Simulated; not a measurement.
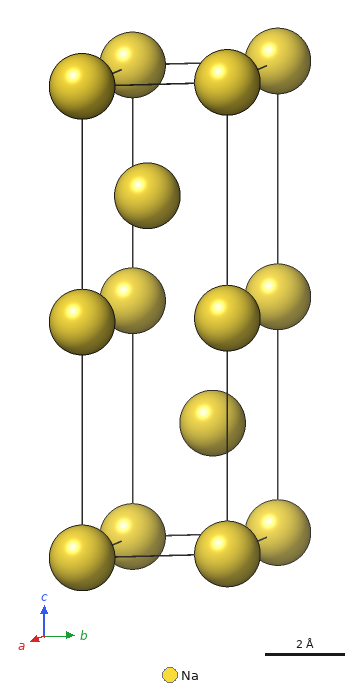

Reference structure: crystalline Na (set up in P6_3/mmc). Style: spheres-only. Shown: the cell of the calculation, slightly off an axis.

These are results of an electronic-structure code, DFT PBE, scalar-relativistic, plane waves, PAW, not measurements. Set-up: plane-wave cutoff 420 eV; occupations gaussian; smearing width 0.1 eV; no spin polarisation. The k-mesh is chosen for each cell (12×12×4, 18×18×4).

Change: Every sodium atom is replaced by lithium, which gives Li. Cell and atoms are relaxed again (to zero pressure within 0.1 GPa, forces under 0.01 eV/Å).

> What is the effect?

The volume per atom goes from 37.02 to 20.14 Å³. The drawn cell changes as follows: a = b 3.753 → 3.049 Å (−18.8 %), c 12.143 → 10.009 Å (−17.6 %); the volume changes by −45.6 %. The space group stays P6_3/mmc (No. 194).

The changed structure in the same view:

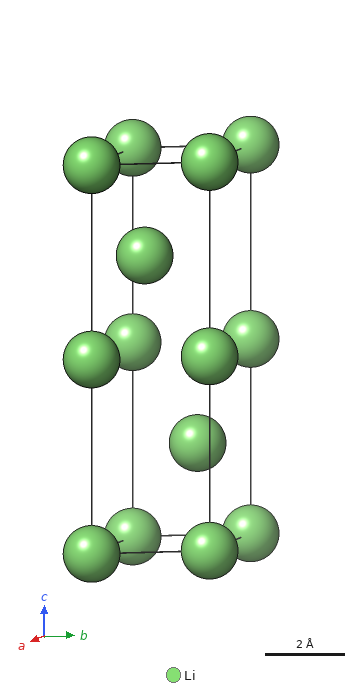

Cost: of two of the runs behind this (PBE cell relaxation; inputs of 4 atoms), the shorter took 14 s of wall time and the longer 53 s, on one thread of Arm Neoverse V2 or Intel Xeon Platinum 8375C (Ice Lake). The hosts were shared, and the program was a development build.
